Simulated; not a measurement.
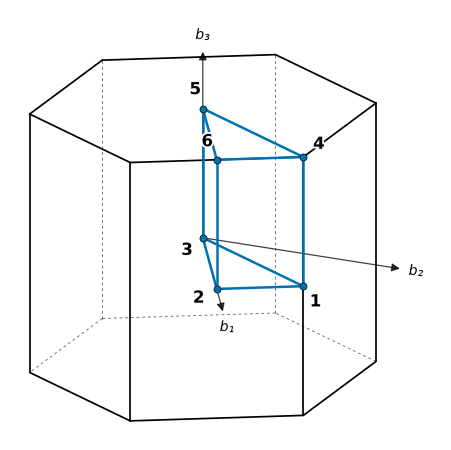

For NbN, a calculation's input that goes back to an entry of the Crystallography Open Database (an earlier step may have relaxed or displaced it): the first Brillouin zone of a primitive hexagonal lattice (hP; extended symbol hP2) is drawn with its special points numbered. All values are computed from the atomic coordinates in the standard setting (tolerance 0.002 Å).

a = 2.940 Å, b = 2.940 Å, c = 2.790 Å, α = 90.00°, β = 90.00°, γ = 120.00°.

Labels and path follow the convention of Hinuma et al. (2017), as computed by seekpath; the arrows show the directions of the reciprocal primitive vectors b₁, b₂, b₃, in which coordinates are given.

Give the label and coordinates of each numbered point.

| no. | label | coordinates |
| --- | --- | --- |
| 1 | K | (1/3, 1/3, 0) |
| 2 | M | (1/2, 0, 0) |
| 3 | Γ | (0, 0, 0) |
| 4 | H | (1/3, 1/3, 1/2) |
| 5 | A | (0, 0, 1/2) |
| 6 | L | (1/2, 0, 1/2) |

The PBEsol single point behind this (2 atoms in its input) took 11 s on one thread (processor not recorded). The program was a development build.
